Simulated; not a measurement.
Input structure:

```cif
data_structure
_symmetry_space_group_name_H-M 'P 1'
_symmetry_Int_Tables_number 1
_cell_length_a 4.0430
_cell_length_b 4.0430
_cell_length_c 4.9050
_cell_angle_alpha 90.000
_cell_angle_beta 90.000
_cell_angle_gamma 120.000
_cell_volume 69.43
loop_
_atom_site_label
_atom_site_type_symbol
_atom_site_fract_x
_atom_site_fract_y
_atom_site_fract_z
_atom_site_occupancy
Al1 Al 0.00000 0.00000 0.00000 1
Al2 Al 0.33333 0.66667 0.64756 1
Al3 Al 0.66667 0.33333 0.35244 1
Ni1 Ni 0.33333 0.66667 0.14648 1
Ni2 Ni 0.66667 0.33333 0.85352 1
```

> Give a crystallographic description of this input.

The material is Al₃Ni₂. Space group P-3m1 (No. 164), lattice primitive hexagonal. It has 5 atoms to the cell (3 Al, 2 Ni).

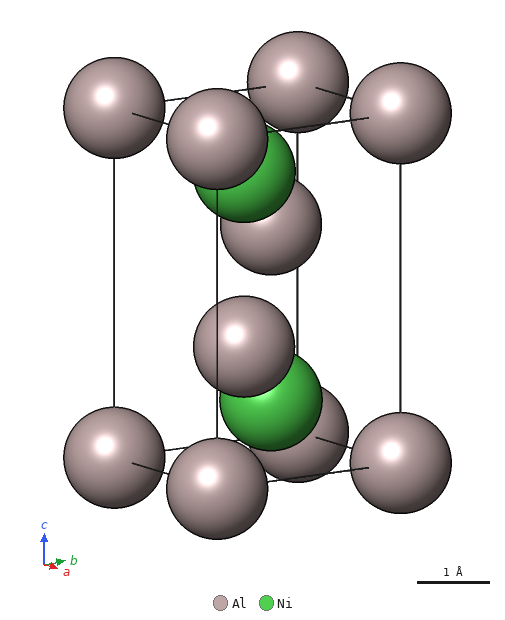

An orthographic spheres-only view of the structure, slightly off an axis. Lines trace the edges of the conventional unit cell. Colours: aluminium light grey, nickel green.

Its origin is a structure listed in the Materials Project. Earlier steps of the study, as a rule a relaxation of our own, may have changed the cell and positions, so they can lie some per cent off the listed ones. It was run through an electronic-structure code as a DFT input.

Time and hardware: the PBE single point behind this (5 atoms in its input) took 1.8 min of wall time on one thread of Arm Neoverse V1, with a peak memory of 0.59 GiB. Launch command: `dft run input.yaml --threads 1 --pin off --max-ram 2560MiB --backend cpu --events-out ev --progress --plain --runs-dir out`. The host was shared, and the program was a development build.
